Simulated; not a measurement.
# AlCo₃: what the fields show

Input

```
crystal:
  lattice:
    - [5.0743622598, 0.0, 0.0]
    - [-2.5371811299, 4.394526625, 0.0]
    - [0.0, 0.0, 4.08565]
  atoms:
    - { symbol: Al, position: [0.66666667, 0.33333333, 0.25] }
    - { symbol: Al, position: [0.33333333, 0.66666667, 0.75] }
    - { symbol: Co, position: [0.164874, 0.329748, 0.25], spin: 1.42 }
    - { symbol: Co, position: [0.670252, 0.835126, 0.25], spin: 1.42 }
    - { symbol: Co, position: [0.164874, 0.835126, 0.25], spin: 1.42 }
    - { symbol: Co, position: [0.835126, 0.670252, 0.75], spin: 1.42 }
    - { symbol: Co, position: [0.329748, 0.164874, 0.75], spin: 1.42 }
    - { symbol: Co, position: [0.835126, 0.164874, 0.75], spin: 1.42 }
basis:
  ecutwfc: 420
kpoints:
  mp_grid: { grid: [12, 12, 10] }
hamiltonian:
  xc: pbesol
scf:
  occupations: { method: gaussian, width: 0.1 }
output:
  forces: true
  stress: true
  eigenvalues: true
  populations: true
  write_density: true
  write_potential: true
  elf: true
  volumetric_format: npy
magnetization:
  spin_polarized: true
relax:
  adjacent_minimum: "off"
  f_tol: 0.01
  max_steps: 40
```

Run with:

```sh
dft run input.yaml --threads 2 --pin off --max-ram 5120MiB --backend cpu --events-out ev --progress --plain --runs-dir out
```

Below, planes, directions and counts refer to the conventional cell (a = 5.07 Å, b = 5.07 Å, c = 4.09 Å, α = 90.00°, β = 90.00°, γ = 120.00°).

The fields are those of the run's last geometry, not of the input's.

Space group P6₃/mmc; a cell that goes back to a database of computed crystals (as listed there, or changed since), not necessarily the ambient phase; computed pressure about −8 GPa in this cell; spin-polarised.

Method: DFT PBEsol, scalar-relativistic, plane waves, PAW.

The density is the valence pseudo-density of a PAW calculation; it isn't the true density close to the nuclei.

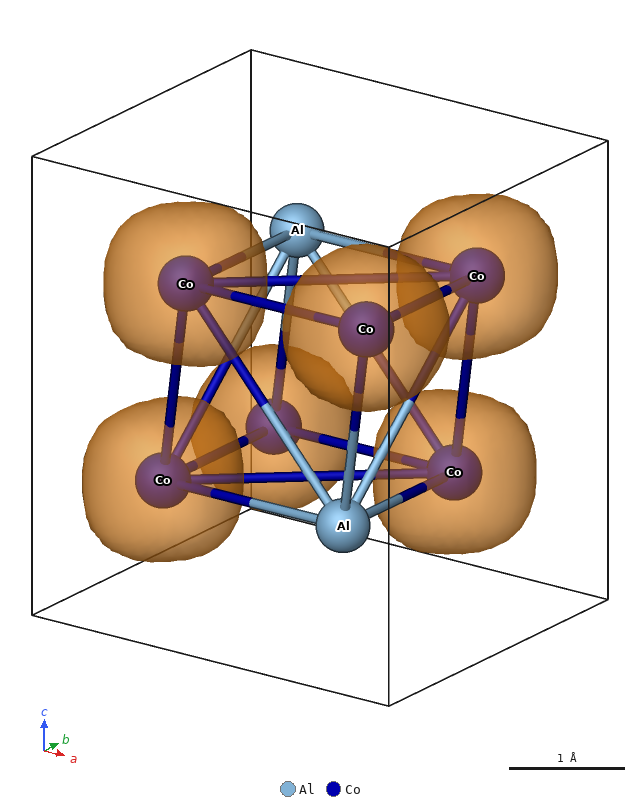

Figure 1. Isosurface of the spin density (up minus down) at +0.15 e/Å³ (orange), seen slightly off an axis. Sticks mark near contacts.

### Which atoms carry the moments, and with what signs?

The largest spin moments sit on Co: +1.3 μB (×6) in one cell of 8 atoms, with smaller moments on Al (up to −0.06 μB): parallel main moments (a ferromagnetic arrangement) in this solution. The cell of the calculation (8 atoms) carries 7.6 μB of net spin moment.

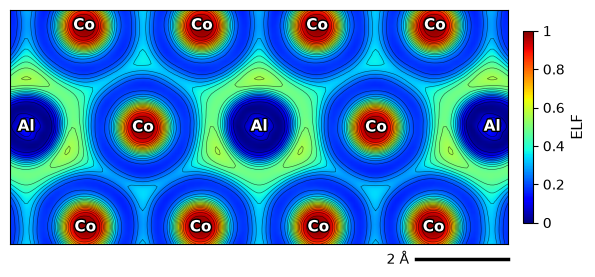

Figure 2. Electron localisation function on the (001) plane of the conventional cell.

### Read the bonding off the picture.

Atoms in the plane: Al and Co.
Co–Co (2.51 Å): the ELF is about 0.30 at the midpoint; no shared electron pair shows on this line.
Al–Co (2.54 Å): the ELF is about 0.40 at the midpoint.
Co–Co (2.56 Å): the ELF is about 0.30 at the midpoint.
The features right at Co lie inside the PAW spheres, where the map follows smoothed inner orbitals and isn't to be read closely.

### Does the calculation give a band gap?

It is metallic or semimetallic at this level of theory: no gap opens.

Timing: the PBEsol relaxation behind this (8 atoms in its input) took 2.1 min of wall time on 2 threads of Intel Xeon Platinum 8375C (Ice Lake), with a peak memory of 1.3 GiB. The host was shared, so the time is rough. The program was a development build.
